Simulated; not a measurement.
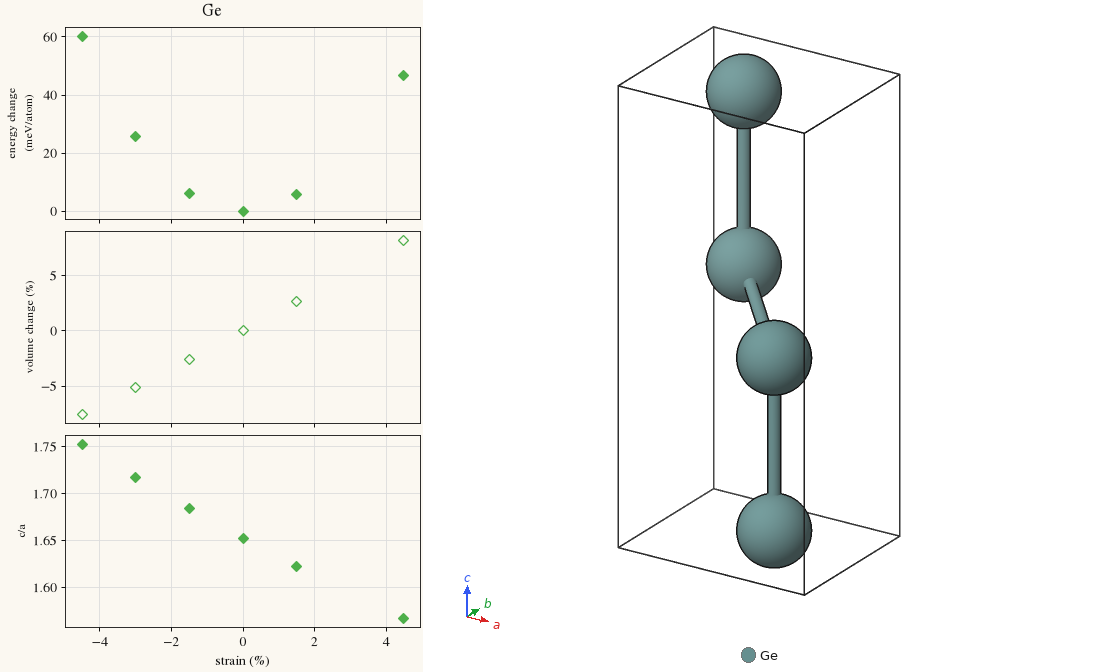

The plot gives the computed energy change, volume change and c/a against strain for Ge, space group P6_3/mmc (No. 194). The cell is drawn beside the plot.

Structure:
```yaml
crystal:
  lattice:
    - [3.99565, 0.00000, 0.00000]
    - [-1.99782, 3.46033, 0.00000]
    - [0.00000, 0.00000, 6.60271]
  atoms:
    - { symbol: Ge, position: [0.66667, 0.33333, 0.06298] }
    - { symbol: Ge, position: [0.33333, 0.66667, 0.56298] }
    - { symbol: Ge, position: [0.66667, 0.33333, 0.43702] }
    - { symbol: Ge, position: [0.33333, 0.66667, 0.93702] }
```

Method: energy, stress and cell of a relaxed crystal along a series of strains, atoms and what the cell freedom names relaxed within the symmetry; plane waves with PAW datasets, Γ-centred k mesh; energies extrapolated to zero smearing. Level: r2SCAN, no spin polarisation.

- wave cutoff: 500 eV
- k mesh: 12×12×6
- occupations: Gaussian
- smearing width: 0.01 eV
- strain kind: biaxial in the ab plane
- cell freedom: length and tilt of c free

The point at strain 3.0 % is left out of the plot. What does the calculation give there?

| strain (%) | energy change (meV/atom) | volume change (%) | c/a |
| --- | --- | --- | --- |
| 3.0 | 21.68 | 5.37 | 1.5935 |

Caveats: a crossing between the sampled k points may be missed; narrow smearing for a metal.

Wall time of the runs with 4 atoms in the input: r2SCAN single point, 46 s on one thread of Intel Xeon at 2.5 GHz (Skylake/Cascade Lake); r2SCAN cell relaxation (6 runs), 3.3 to 3.9 min each on one thread of AMD EPYC (Zen 3). The times give a sense of scale, and aren't a controlled comparison. The hosts were shared with other jobs. The program was a development build.
